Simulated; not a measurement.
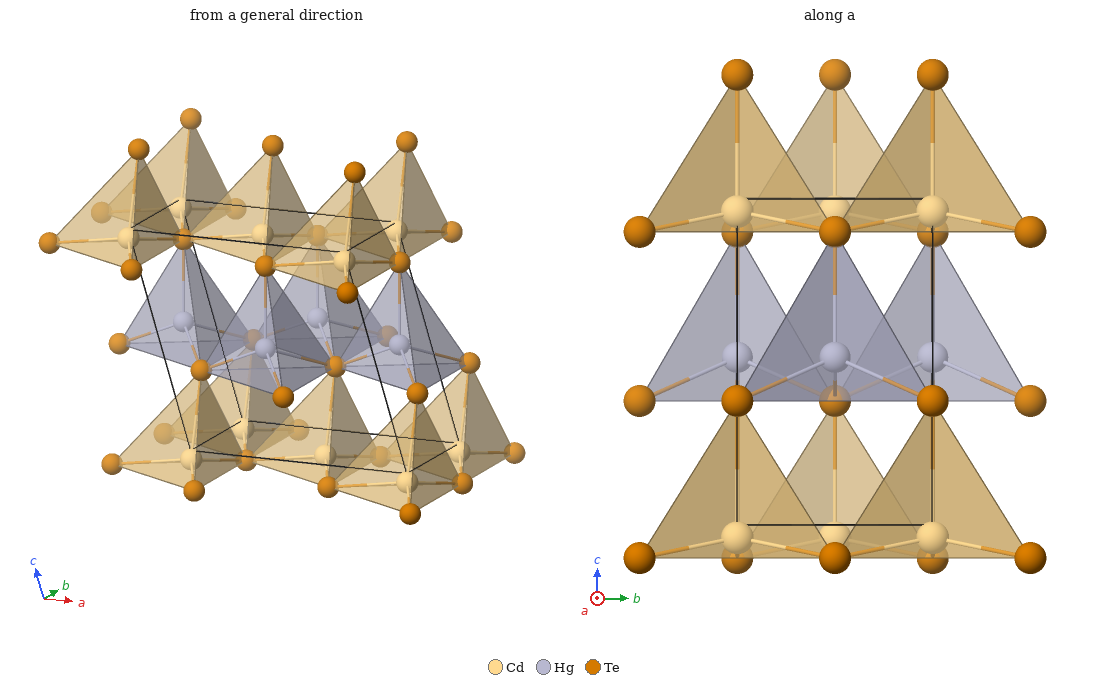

We look at a polyhedral model of the crystal from a general direction and along the a axis. The frame is the conventional unit cell; atoms at its boundary are shown with their periodic copies. A few atoms beyond the faces are included.

The cell measures a = 8.12 Å, b = 4.59 Å, c = 8.01 Å, α = 90.00°, β = 107.12°, γ = 90.00°.

Treated as bonds: Cd–Te up to 3.66 Å, Hg–Te up to 3.50 Å (cut-off distances).

The composition is CdHgTe$_{2}$.

Question: State the lattice type.

Answer: Base-centred monoclinic.

Question: Give the space group.

Answer: Cm (No. 8), with Cd on 2a, Hg on 2a, Te on 2a and Te on 2a.

Question: What lies around Cd?

Answer: Each Cd has four Te in a distorted tetrahedral arrangement at about 2.6 to 3.2 Å.

Question: What are the neighbours of Hg?

Answer: Each Hg has four Te in a distorted tetrahedral arrangement at about 2.6 to 3.0 Å.

Starting structure: a structure listed in the Materials Project. The cell was then strained or its atoms displaced on purpose. It was set up as input for a calculation with the program.

Run time: the PBE single point behind this (4 atoms in its input) lasted 22 s of wall time on one thread (processor not recorded). The command was `dft run input.yaml --threads 1 --pin off --max-ram 1331MiB --backend cpu --events-out ev --progress --plain --runs-dir out`. The program was a development build.
